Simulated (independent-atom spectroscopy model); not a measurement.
# Characterising B6O on paper

What would one expect for B6O? Wanted: its thin-foil X-ray spectrum, its electron mean free paths and its X-ray refractive index.

The numbers are computed with independent-atom spectroscopy model (version 2): independent atoms, textbook formulas over atomic cross sections; no chemical shifts or fine structure; level and line energies, yields and scattering factors come from tables.

### Step 1. Composition and density

```
formula          : B6O
density          : 2.603 g/cm³ (from a measured cell)
molar mass       : 80.86 g/mol
atoms per volume : 135.7 per nm³
```

```tsv
element	atoms (%)	mass (%)
B	85.7	80.2
O	14.3	19.8
```

### Step 2. EDX spectrum in the electron microscope

Model: thin-foil X-ray emission: photons = atoms x relativistic binary-encounter-Bethe cross section (averaged denominator) with Coster-Kronig feeding x tabulated yield and branching; no absorption or detector response; main K, L (from Ca) and M (from Gd) lines over 0.5 percent, close pairs merged.

Settings:

```json
{
  "elements": ["B", "O"],
  "counts": [6, 1],
  "density": 2.603,
  "beam_energy": 200.0,
  "range_end": 20
}
```

Units: density in g/cm³, beam_energy in keV, range_end in keV.

The script writes no log. Its result record:

```text
status: converged
line_element: ["B", "O"]
line_name: ["Ka1+2", "Ka1+2"]
line_energy [keV]: [0.1833, 0.5249]
line_intensity [% of strongest]: [100.0, 28.478]
```

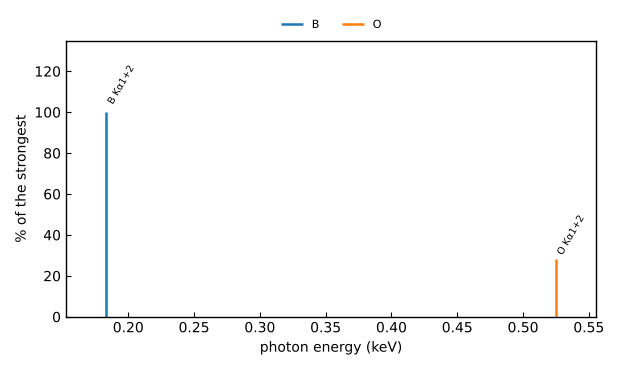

Stick spectrum (EDX); heights are relative areas.

### Step 3. Inelastic and elastic paths

Model: electron mean free paths: inelastic by TPP-2M with the stated gap parameter, elastic and transport from Dirac partial-wave cross sections of free atoms, attenuation length as the inelastic path times 1 - 0.738 albedo.

Settings:

```json
{
  "elements": ["B", "O"],
  "counts": [6, 1],
  "density": 2.603,
  "electron_energy": [166.0, 700.0, 1000.0, 1400.0, 2000.0, 3000.0, 5000.0, 7990.0],
  "valence_electrons": 24,
  "tpp_gap_parameter": 0.0
}
```

Units: density in g/cm³, electron_energy in eV, tpp_gap_parameter in eV.

The script writes no log. Its result record:

```text
status: converged
inelastic [nm]: [0.78289, 1.9281, 2.5221, 3.2772, 4.3565, 6.0637, 9.275, 13.79]
elastic [nm]: [0.34546, 1.0509, 1.4371, 1.9513, 2.7156, 3.9861, 6.5053, 10.216]
transport [nm]: [1.3163, 12.197, 22.258, 39.756, 74.096, 151.95, 379.34, 884.72]
albedo: [0.37294, 0.1365, 0.10178, 0.076156, 0.055531, 0.038374, 0.023867, 0.015348]
attenuation_length [nm]: [0.56741, 1.7339, 2.3327, 3.093, 4.178, 5.892, 9.1117, 13.634]
plasmon_energy [eV]: 25.314
```

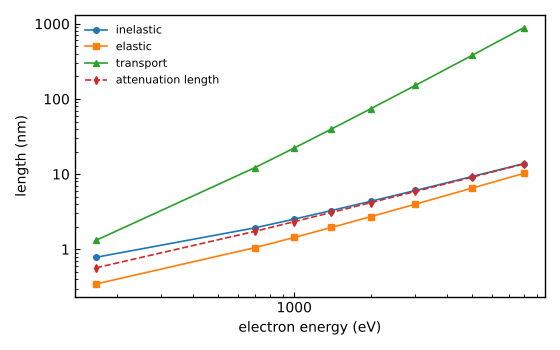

Mean free paths and the attenuation length against electron energy.

### Step 4. Optical constants in the X-ray range

Model: refractive index n = 1 - delta + i beta from Henke atomic scattering factors, independent atoms (rough under about 100 eV); 1/e length of the intensity, critical angle sqrt(2 delta) where beta is under 0.3 delta.

Settings:

```json
{
  "elements": ["B", "O"],
  "counts": [6, 1],
  "density": 2.603,
  "photon_energy": [59.0, 91.84, 392.4, 753.0, 1980.0, 2293.2, 4510.8, 5360.0, 8047.8, 17479.3]
}
```

Units: density in g/cm³, photon_energy in eV.

The script writes no log. Its result record:

```text
status: converged
delta: [0.088067, 0.037691, 0.0032297, 0.00093078, 0.00013276, 9.8571e-05, 2.5155e-05, 1.7782e-05, 7.8643e-06, 1.6632e-06]
beta: [0.028157, 0.0080095, 0.00086287, 0.00014001, 3.5324e-06, 1.9864e-06, 1.315e-07, 6.4801e-08, 1.2002e-08, 4.4234e-10]
attenuation_length [um]: [0.05939, 0.13413, 0.2914, 0.93586, 14.107, 21.66, 166.34, 284.06, 1021.4, 12761.0]
critical_angle [deg]: ["-", 15.731, 4.6049, 2.4721, 0.93361, 0.80447, 0.40639, 0.34169, 0.22723, 0.1045]
electron_density [1/A^3]: 0.73667
```

The same by photon energy:

```tsv
energy (eV)	λ (nm)	δ	β	β/δ	1/e length (μm)
59.000	21.01	0.0881	0.0282	0.32	0.0594
91.840	13.50	0.0377	0.00801	0.21	0.134
392.40	3.160	0.00323	8.63e-04	0.27	0.291
753.00	1.647	9.31e-04	1.40e-04	0.15	0.936
1980.0	0.6262	1.33e-04	3.53e-06	0.027	14.1
2293.2	0.5407	9.86e-05	1.99e-06	0.020	21.7
4510.8	0.2749	2.52e-05	1.31e-07	0.0052	166
5360.0	0.2313	1.78e-05	6.48e-08	0.0036	284
8047.8	0.1541	7.86e-06	1.20e-08	0.0015	1020
17479	0.07093	1.66e-06	4.42e-10	2.7e-04	12800
```

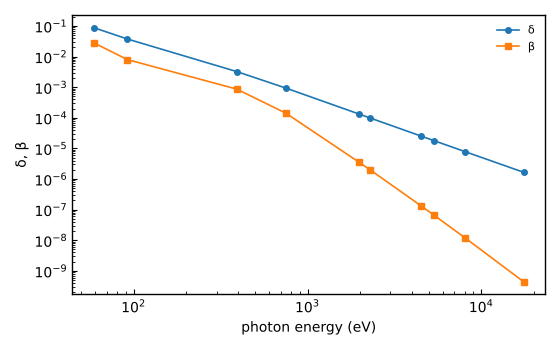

δ and β at the energies asked; the lines only join the points, and edges between them don't show.

### Step 5. What came out

| quantity | value |
| --- | --- |
| strongest thin-foil line | B Kα1+2, 0.1833 keV |
| inelastic path at 1000 eV | 2.52 nm |
| attenuation length there | 2.33 nm |
| free-electron plasmon energy | 25.3 eV |
| δ, β at 17479 eV | 1.66e-06, 4.42e-10 |
| 1/e length at 17479 eV | 12800 μm |
| critical angle there | 0.104° |

The strongest feature of the thin-foil spectrum is B Kα1+2 at 0.1833 keV. With 86 % of the atoms, B carries 78 % of the listed signal. Three attenuation lengths at 1000 eV make 7.0 nm, the depth that gives 95 % of the signal at normal exit. Above that the inelastic path grows about as energy to the power 0.82. With the gap parameter at zero the paths are too short if the compound is an insulator. From 59.00 to 17479 eV the 1/e length grows by a factor of 210000. These are estimates from free-atom data; close to edges a real sample differs.
